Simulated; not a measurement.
**Geometry relaxation, with input and output: GePt₃ (part 2 of 2)**

The same run, continued: GePt₃ (P-1, 8 atoms in the cell); DFT PBEsol, scalar-relativistic, plane waves, PAW; cutoff 420 eV, 8×8×10 k-mesh, Gaussian smearing of 0.1 eV. The structure derives from a Materials Project entry. The run did not end well. It belongs to a series of runs on one base structure; here: uniaxial strain along a, b, c and atoms relaxed: -4.0 %.

Geometry of the input (Å; fractional positions):
```
3.7600  -3.7558  0.0489
3.9556  3.9517  0.0515
-3.8000  -0.0951  3.9251
Ge 0.2699  0.2699  0.4980
Ge 0.7301  0.7301  0.5020
Pt 0.2653  0.7347  0.5000
Pt 0.7347  0.2653  0.5000
Pt 0.7201  0.7201  0.0452
Pt 0.2799  0.2799  0.9548
Pt 0.8012  0.1988  0.0000
Pt 0.1988  0.8012  -0.0000
```

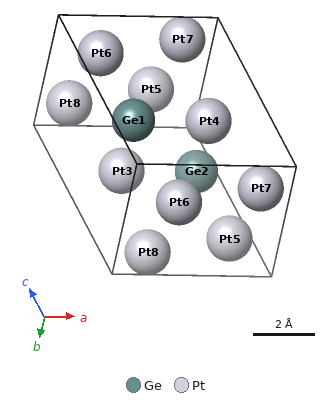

Figure 1. The geometry at step 2 of the log (spheres-only view of the cell of the calculation, seen at an oblique angle; atoms are numbered from 1 in the order of the input).

```
Step cancelled. What follows is not a result of the run: it is the report of the last solve that finished, which converged after 6 SCF iterations.
Free energy (F): -82812.549967 eV
Harris-Foulkes:  -82812.549967 eV  (|F-HF|=3.00e-8)
Internal energy: -82812.542252 eV  (E = F + TS)
E sigma→0 (E₀):  -82812.546110 eV
Entropy (-TS):   -0.007715 eV (-0.964 meV/atom)
Fermi energy:    21.492153 eV
--- Per-component energies (eV) ---
  E_band       = -953.625596
  E_kinetic    = 4064.321371
  E_local      = -12843.332261  (includes V_loc(G=0)·N_el)
  E_nonlocal   = 2062.221037
  E_hartree    = 5046.436836
  E_xc         = -1717.011682
  E_vxc        = -1950.752816  (∫ρ·V_xc dr)
  E_paw        = -59860.791512  (= ΣΔE_a)
  E_vpaw       = -2378.957454  (= ΣTr[D̂ρ^β])
  E_aug_tail   = 0.001924  (compensation charges beyond the density's cutoff)
  E_ewald      = -19567.945725
  E_core_change = 3.557760  (= ΣΔE_core)
  E_smearing   = -0.007715  (= −TS)
  E_closure    = 0.000000  (closes the sum)
  Σ components = -82812.549967   (vs F -82812.549967, Δ=0.00e0)
--- Forces (eV/Å), atoms counted from 1 ---
  atom   1  Ge    -0.06383771     0.07485166    -0.00610426
  atom   2  Ge     0.06383771    -0.07485166     0.00610426
  atom   3  Pt    -0.06107987     0.07137684     0.00609860
  atom   4  Pt     0.06107987    -0.07137684    -0.00609860
  atom   5  Pt     0.00065412    -0.00442530    -0.07547790
  atom   6  Pt    -0.00065412     0.00442530     0.07547790
  atom   7  Pt    -0.01567103    -0.01466268    -0.06206525
  atom   8  Pt     0.01567103     0.01466268     0.06206525
  max |Σ_I F_I| component: 0.00e0 eV/Å
--- Stress (GPa, compression-positive) ---
        3.662918      -4.532900       0.365219
       -4.532900       3.863373      -0.539516
        0.365219      -0.539516      -0.259769
  P = ⅓ Tr σ = 2.4222 GPa (24.222 kbar)
--- Band table (eV; the first three rows and the last of 324) ---
  k-point 0: bands = ["-77.1335", "-77.1266", "-77.1064", "-77.1057", "-77.0879", "-77.0849", "-31.5203", "-31.5182", "-31.5112", "-31.4872", "-31.4559", "-31.4499", "-31.4277", "-31.3954", "-31.3114", "-31.2989", "-31.2841", "-31.2613", "-31.1979", "-31.1956", "-31.1554", "-31.1474", "-31.1155", "-31.1124", "-3.7432", "-3.7388", "-3.7313", "-3.7241", "-3.7194", "-3.7147", "-3.7132", "-3.7091", "-3.7065", "-3.7030", "8.7698", "10.8755", "14.1504", "14.9130", "15.0634", "15.2087", "15.3767", "15.5186", "15.6192", "15.7749", "16.4753", "16.6662", "17.0167", "17.3999", "17.5910", "17.6640", "17.8997", "17.9359", "18.4031", "18.5300", "18.5448", "18.6138", "18.7414", "18.8719", "18.9269", "19.1038", "19.4716", "19.7144", "19.8695", "20.0040", "20.4734", "20.6913", "20.7183", "21.5455", "21.6052", "21.6246", "22.0228", "22.4570", "22.9224", "23.1452", "25.0844", "25.2681", "25.9693", "27.3118", "28.5221", "29.7463", "30.3302", "30.8113"]
  k-point 1: bands = ["-77.1330", "-77.1266", "-77.1064", "-77.1061", "-77.0879", "-77.0849", "-31.5159", "-31.5146", "-31.5073", "-31.4822", "-31.4523", "-31.4448", "-31.4247", "-31.3949", "-31.3160", "-31.3011", "-31.2878", "-31.2639", "-31.2057", "-31.1942", "-31.1628", "-31.1494", "-31.1156", "-31.1133", "-3.7430", "-3.7388", "-3.7309", "-3.7236", "-3.7192", "-3.7143", "-3.7129", "-3.7089", "-3.7063", "-3.7032", "8.8739", "10.8992", "14.1724", "14.8663", "15.1074", "15.1767", "15.3517", "15.5643", "15.6744", "15.7756", "16.4826", "16.6441", "17.0002", "17.0331", "17.4660", "17.6004", "17.8167", "17.9596", "18.3275", "18.4217", "18.4836", "18.5193", "18.5852", "18.9320", "18.9996", "19.2906", "19.5279", "19.8322", "19.9610", "20.1044", "20.4060", "20.5214", "20.6675", "21.3537", "21.4193", "21.8991", "22.2875", "22.5611", "22.6955", "23.4601", "25.2652", "25.7871", "26.0646", "27.4916", "28.5075", "29.7860", "30.2775", "30.7580"]
  k-point 2: bands = ["-77.1316", "-77.1266", "-77.1075", "-77.1064", "-77.0879", "-77.0850", "-31.5061", "-31.5026", "-31.4960", "-31.4692", "-31.4422", "-31.4300", "-31.4147", "-31.3929", "-31.3296", "-31.3089", "-31.2970", "-31.2715", "-31.2225", "-31.1957", "-31.1833", "-31.1549", "-31.1171", "-31.1145", "-3.7425", "-3.7389", "-3.7298", "-3.7221", "-3.7187", "-3.7136", "-3.7118", "-3.7081", "-3.7057", "-3.7036", "9.1763", "10.9685", "14.1101", "14.7219", "15.0243", "15.3085", "15.3239", "15.5597", "15.7711", "15.9685", "16.3226", "16.5192", "16.6635", "17.0110", "17.2655", "17.5740", "17.8098", "17.8805", "17.9781", "18.0615", "18.1617", "18.4471", "18.5192", "19.0241", "19.0894", "19.4457", "19.4851", "19.7117", "19.7741", "20.1956", "20.3902", "20.5502", "20.5651", "21.2779", "21.3761", "22.0512", "22.6129", "22.7872", "23.1800", "23.9530", "25.6351", "26.3779", "27.0366", "27.9454", "28.4720", "29.7416", "29.9908", "30.7708"]
  k-point 323: bands = ["-77.1286", "-77.1266", "-77.1071", "-77.1056", "-77.0902", "-77.0869", "-31.5141", "-31.4713", "-31.4315", "-31.4234", "-31.4150", "-31.4005", "-31.3768", "-31.3746", "-31.3308", "-31.3244", "-31.3130", "-31.2709", "-31.2421", "-31.2387", "-31.2149", "-31.1963", "-31.1780", "-31.1402", "-3.7355", "-3.7342", "-3.7220", "-3.7208", "-3.7186", "-3.7163", "-3.7090", "-3.7066", "-3.7041", "-3.7006", "10.5980", "11.2721", "13.0278", "14.0649", "14.1986", "15.1905", "15.3022", "15.4358", "15.5608", "16.1669", "16.4102", "16.7094", "16.8535", "17.0116", "17.1229", "17.2487", "17.5969", "17.6700", "17.8047", "17.8753", "18.0623", "18.2462", "18.4265", "18.5285", "18.7862", "19.0472", "19.0878", "19.2640", "19.5560", "19.7714", "20.1074", "20.8387", "20.8541", "21.4649", "22.0785", "22.2475", "23.0814", "24.6462", "25.6872", "26.2191", "26.9020", "27.3237", "27.6819", "27.8137", "28.3409", "28.9541", "29.3639", "29.5582"]
End of that report.
Error: SIGTERM received: cancelled by the caller after 2 completed SCF iterations
```

**Trajectory as extended XYZ (Å, eV, eV/Å), 3 frames, from step=1 to step=3**
```
8
Lattice="3.7600 -3.7558 0.0489 3.9556 3.9517 0.0515 -3.8000 -0.0951 3.9251" Properties=species:S:1:pos:R:3:forces:R:3 step=1 energy=-82812.51315 pressure_GPa=5.68
Ge    0.1900    0.0055    1.9819   -0.2219   0.2417  -0.0153
Ge    3.7256    0.0952    2.0436    0.2219  -0.2417   0.0153
Pt    2.0037    1.8596    2.0133   -0.1564   0.1402  -0.0017
Pt    1.9119   -1.7589    2.0121    0.1564  -0.1402   0.0017
Pt    5.3845    0.1367    0.2495   -0.0632   0.0918  -0.0444
Pt   -1.4688   -0.0360    3.7759    0.0632  -0.0918   0.0444
Pt    3.7989   -2.2239    0.0494    0.1049  -0.0682  -0.0258
Pt    3.9167    2.4197    0.0510   -0.1049   0.0682   0.0258
8
Lattice="3.7603 -3.7558 0.0297 3.9928 3.9888 0.0485 -3.8307 -0.1048 3.9804" Properties=species:S:1:pos:R:3:forces:R:3 step=2 energy=-82812.53173 pressure_GPa=0.69
Ge    0.1711    0.0289    2.0027   -0.1121   0.1314  -0.0083
Ge    3.7513    0.0994    2.0558    0.1121  -0.1314   0.0083
Pt    2.0018    1.8812    2.0355   -0.0891   0.1178   0.0169
Pt    1.9205   -1.7529    2.0230    0.0891  -0.1178  -0.0169
Pt    5.3845    0.1815    0.2302   -0.0084  -0.0018  -0.0780
Pt   -1.4621   -0.0532    3.8283    0.0084   0.0018   0.0780
Pt    3.8275   -2.2410    0.0158   -0.0227  -0.0191  -0.0515
Pt    3.9255    2.4741    0.0623    0.0227   0.0191   0.0515
8
Lattice="3.7602 -3.7558 0.0353 3.9726 3.9686 0.0447 -3.8194 -0.0997 3.9663" Properties=species:S:1:pos:R:3:forces:R:3 step=3 energy=-82812.54997 pressure_GPa=2.49
Ge    0.1612    0.0346    1.9963   -0.0638   0.0749  -0.0061
Ge    3.7521    0.0785    2.0501    0.0638  -0.0749   0.0061
Pt    1.9935    1.8767    2.0274   -0.0611   0.0714   0.0061
Pt    1.9199   -1.7636    2.0189    0.0611  -0.0714  -0.0061
Pt    5.3737    0.1658    0.2197    0.0007  -0.0044  -0.0755
Pt   -1.4603   -0.0527    3.8266   -0.0007   0.0044   0.0755
Pt    3.8216   -2.2425    0.0165   -0.0157  -0.0147  -0.0621
Pt    3.9112    2.4553    0.0635    0.0157   0.0147   0.0621
```

**Outcome**

```json
{"quantity": "outcome", "value": "stopped at the time limit"}
{"quantity": "space group (tolerance 0.01 Å)", "value": "P-1 (2)"}
{"quantity": "final cell", "value": "a = 5.315 Å, b = 5.615 Å, c = 5.507 Å, α = 119.85°, β = 118.24°, γ = 89.93°"}
{"quantity": "hardware", "value": "2 threads of Intel Xeon @ 2.50GHz (Skylake/Cascade Lake), 96 GiB of memory available, shared host"}
{"quantity": "wall time", "value": "5.1 min (CPU time 10 min)"}
{"quantity": "peak memory", "value": "2.1 GiB"}
```

**What went wrong**

The run was cut off by its time limit, so the output is incomplete.
